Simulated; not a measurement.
## What a change does: single-point calculation on ZnAu

System: ZnAu (Pm-3m, 2 atoms in the cell).
Method of run 1: DFT PBE, scalar-relativistic, plane waves, PAW, no spin polarisation.

The structure was made by swapping elements on the sites of another compound; it need not be a known phase. Text and figures count atoms from 1; the logs count them from 0 in places.

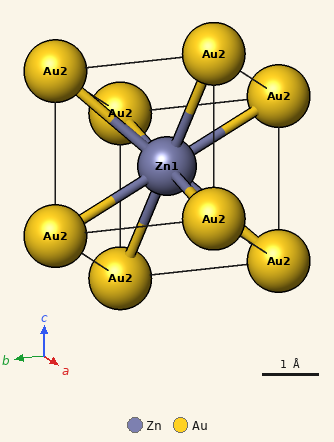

**Figure 1.** The input geometry (ball-and-stick view of the cell of the calculation, seen at an oblique angle; atoms are numbered from 1 in the order of the input). Near neighbours in the crystal (not all of them lie inside the picture): Zn has 8 Au at 2.66 Å; Au has 8 Zn at 2.66 Å.

The input, run 1:
```yaml
crystal:
  lattice:
    - [3.0660336923, 0.0, 0.0]
    - [0.0, 3.0660336923, 0.0]
    - [0.0, 0.0, 3.0660336923]
  atoms:
    - { symbol: Zn, position: [0.5, 0.5, 0.5] }
    - { symbol: Au, position: [0.0, 0.0, 0.0] }
basis:
  ecutwfc: 420
kpoints:
  mp_grid: { grid: [14, 14, 14] }
hamiltonian:
  xc: pbe
scf:
  occupations: { method: gaussian, width: 0.1 }
output:
  forces: true
  stress: true
  eigenvalues: true
```

Command:
```bash
dft run input.yaml --threads 1 --pin off --max-ram 1331MiB --backend cpu --events-out ev --progress --plain --runs-dir out
```

Hardware: 1 thread of an Arm (aarch64) CPU, shared host.

Output, shortened to warnings, some set-up lines, iterations and results (run 1):
```
Basis set: ecut = 420 eV, 587 PW (Γ), exchange–correlation on 48×48×48 points (8 copies of the dense FFT grid, shifted against one another)
Symmetry: 48 space group operations
k-points: 120 of 2744
Initial density: superposition of atomic densities (neutral atoms: chi_scale 0, normalization atom), corrected by the library's trained network
[...]
SCF iter   1: F=—  HF=-16468.599574 eV  |F-HF|=—  |Δ(HF+E_count)|=         —  Δρ=2.05e-3  dr2=1.13e-3  ethr=1.77e-3  ⟨swp⟩=5.0  Hψ=10042  notcnv=0
SCF iter   2: F=—  HF=-16468.600494 eV  |F-HF|=—  |Δ(HF+E_count)|=   9.19e-4  Δρ=1.00e-3  dr2=1.96e-4  ethr=3.64e-6  ⟨swp⟩=2.2  Hψ=4805  notcnv=0
SCF iter   3: F=—  HF=-16468.600541 eV  |F-HF|=—  |Δ(HF+E_count)|=   4.71e-5  Δρ=2.67e-4  dr2=9.08e-6  ethr=6.33e-7  ⟨swp⟩=2.0  Hψ=3039  notcnv=0
SCF iter   4: F=—  HF=-16468.600541 eV  |F-HF|=—  |Δ(HF+E_count)|=   1.80e-7  Δρ=2.51e-4  dr2=1.14e-5  ethr=2.93e-8  ⟨swp⟩=2.0  Hψ=3908  notcnv=0
SCF iter   5: F=—  HF=-16468.600536 eV  |F-HF|=—  |Δ(HF+E_count)|=   4.74e-6  Δρ=3.28e-5  dr2=3.81e-7  ethr=2.93e-8  ⟨swp⟩=2.0  Hψ=3687  notcnv=0
SCF iter   6: F=-16468.600536 eV  HF=-16468.600536 eV  |F-HF|=3.12e-9  |Δ(HF+E_count)|=   6.96e-8  Δρ=5.51e-6  dr2=8.06e-9  ethr=3.23e-10  ⟨swp⟩=5.7  Hψ=10540  notcnv=0
SCF 1 converged in 6 iterations: F = -16468.600536 eV  dr2 = 8.06e-9
SCF converged after 6 iterations
Free energy (F): -16468.600536 eV
Harris-Foulkes:  -16468.600536 eV  (|F-HF|=3.12e-9)
Internal energy: -16468.597028 eV  (E = F + TS)
E sigma→0 (E₀):  -16468.598782 eV
Entropy (-TS):   -0.003508 eV (-1.754 meV/atom)
Fermi energy:    18.918783 eV
--- Per-component energies (eV) ---
  E_band       = -118.841563
  E_kinetic    = 739.335142
  E_local      = -3081.434168  (includes V_loc(G=0)·N_el)
  E_nonlocal   = 685.327882
  E_hartree    = 1312.089215
  E_xc         = -367.821814
  E_vxc        = -330.810837  (∫ρ·V_xc dr)
  E_paw        = -11532.719027  (= ΣΔE_a)
  E_vpaw       = -755.440364  (= ΣTr[D̂ρ^β])
  E_aug_tail   = 0.001055  (compensation charges beyond the density's cutoff)
  E_ewald      = -4223.375313
  E_smearing   = -0.003508  (= −TS)
  E_closure    = -0.000000  (closes the sum)
  Σ components = -16468.600536   (vs F -16468.600536, Δ=0.00e0)
--- Forces (eV/Å), atoms counted from 1 ---
  atom   1  Zn     0.00000000     0.00000000     0.00000000
  atom   2  Au     0.00000000     0.00000000    -0.00000000
  max |Σ_I F_I| component: 3.55e-30 eV/Å
--- Stress (GPa, compression-positive) ---
       18.494328       0.000000       0.000000
        0.000000      18.494328       0.000000
        0.000000       0.000000      18.494328
  P = ⅓ Tr σ = 18.4943 GPa (184.943 kbar)
```

Run 2 used a changed input.

The two runs side by side:

| quantity | run 1 | run 2 |
| --- | --- | --- |
| outcome | converged | converged |
| free energy per atom (eV) | −8234.3003 | −8234.2804 |
| energy per atom, smearing taken to zero (eV) | −8234.2994 | −8234.2789 |
| gap on the mesh (eV) | 0.00 | 0.00 |
| pressure (GPa) | 18.49 | 18.21 |
| largest force (eV/Å) | 0.000 | 0.000 |
| SCF iterations | 6 | 6 |
| irreducible k-points | 120 | 20 |
| plane waves at Γ | 587 | 587 |
| wall time (shared host) | 6.3 s | 1.8 s |

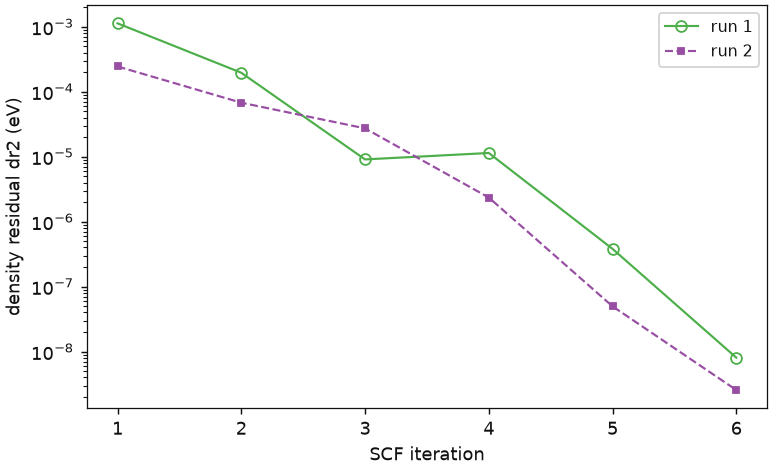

**Figure 2.** Convergence of the two runs: density residual dr2 against the SCF iteration. Run 1 takes 6 iterations in all, and run 2 takes 6.

What was changed in the input?

The change (lines with − go, lines with + come):
```diff
-  mp_grid: { grid: [14, 14, 14] }
+  mp_grid: { grid: [6, 6, 6] }
```

The free energy of run 2 is 19.8 meV per atom higher, which measures how much it depends on this numerical setting. The pressure goes from 18.49 to 18.21 GPa. The number of SCF iterations is the same. The irreducible k-points go from 120 to 20.

Output, shortened to warnings, some set-up lines, iterations and results (run 2):
```
Basis set: ecut = 420 eV, 587 PW (Γ), exchange–correlation on 48×48×48 points (8 copies of the dense FFT grid, shifted against one another)
Symmetry: 48 space group operations
k-points: 20 of 216
Initial density: superposition of atomic densities (neutral atoms: chi_scale 0, normalization atom), corrected by the library's trained network
[...]
SCF iter   1: F=—  HF=-16468.559647 eV  |F-HF|=—  |Δ(HF+E_count)|=         —  Δρ=1.64e-3  dr2=2.45e-4  ethr=1.77e-3  ⟨swp⟩=5.0  Hψ=1671  notcnv=0
SCF iter   2: F=—  HF=-16468.560775 eV  |F-HF|=—  |Δ(HF+E_count)|=   1.13e-3  Δρ=8.72e-4  dr2=6.78e-5  ethr=7.89e-7  ⟨swp⟩=2.1  Hψ=871  notcnv=0
SCF iter   3: F=—  HF=-16468.560823 eV  |F-HF|=—  |Δ(HF+E_count)|=   4.82e-5  Δρ=4.78e-4  dr2=2.73e-5  ethr=2.19e-7  ⟨swp⟩=2.5  Hψ=654  notcnv=0
SCF iter   4: F=—  HF=-16468.560840 eV  |F-HF|=—  |Δ(HF+E_count)|=   1.70e-5  Δρ=1.21e-4  dr2=2.35e-6  ethr=8.82e-8  ⟨swp⟩=2.0  Hψ=607  notcnv=0
SCF iter   5: F=-16468.560839 eV  HF=-16468.560839 eV  |F-HF|=7.39e-8  |Δ(HF+E_count)|=   9.63e-7  Δρ=1.75e-5  dr2=4.97e-8  ethr=7.58e-9  ⟨swp⟩=2.0  Hψ=599  notcnv=0
SCF iter   6: F=-16468.560839 eV  HF=-16468.560839 eV  |F-HF|=1.92e-9  |Δ(HF+E_count)|=   1.90e-8  Δρ=6.68e-6  dr2=2.56e-9  ethr=1.60e-10  ⟨swp⟩=3.9  Hψ=1573  notcnv=0
SCF 1 converged in 6 iterations: F = -16468.560839 eV  dr2 = 2.56e-9
SCF converged after 6 iterations
Free energy (F): -16468.560839 eV
Harris-Foulkes:  -16468.560839 eV  (|F-HF|=1.92e-9)
Internal energy: -16468.554846 eV  (E = F + TS)
E sigma→0 (E₀):  -16468.557842 eV
Entropy (-TS):   -0.005993 eV (-2.996 meV/atom)
Fermi energy:    19.039443 eV
--- Per-component energies (eV) ---
  E_band       = -119.226706
  E_kinetic    = 739.261147
  E_local      = -3080.811271  (includes V_loc(G=0)·N_el)
  E_nonlocal   = 685.190010
  E_hartree    = 1311.644516
  E_xc         = -367.829294
  E_vxc        = -330.824630  (∫ρ·V_xc dr)
  E_paw        = -11532.635695  (= ΣΔE_a)
  E_vpaw       = -755.330414  (= ΣTr[D̂ρ^β])
  E_aug_tail   = 0.001054  (compensation charges beyond the density's cutoff)
  E_ewald      = -4223.375313
  E_smearing   = -0.005993  (= −TS)
  E_closure    = -0.000000  (closes the sum)
  Σ components = -16468.560839   (vs F -16468.560839, Δ=0.00e0)
--- Forces (eV/Å), atoms counted from 1 ---
  atom   1  Zn     0.00000000    -0.00000000     0.00000000
  atom   2  Au    -0.00000000    -0.00000000    -0.00000000
  max |Σ_I F_I| component: 2.93e-29 eV/Å
--- Stress (GPa, compression-positive) ---
       18.214122      -0.000000       0.000000
       -0.000000      18.214122       0.000000
        0.000000       0.000000      18.214122
  P = ⅓ Tr σ = 18.2141 GPa (182.141 kbar)
```

For both runs: Spin–orbit coupling is left out, which matters for Au. For run 1: The cell is under a pressure of 18.5 GPa at this level, so it is not at its volume of zero pressure. For run 2: The cell is under a pressure of 18.2 GPa at this level, so it is not at its volume of zero pressure.
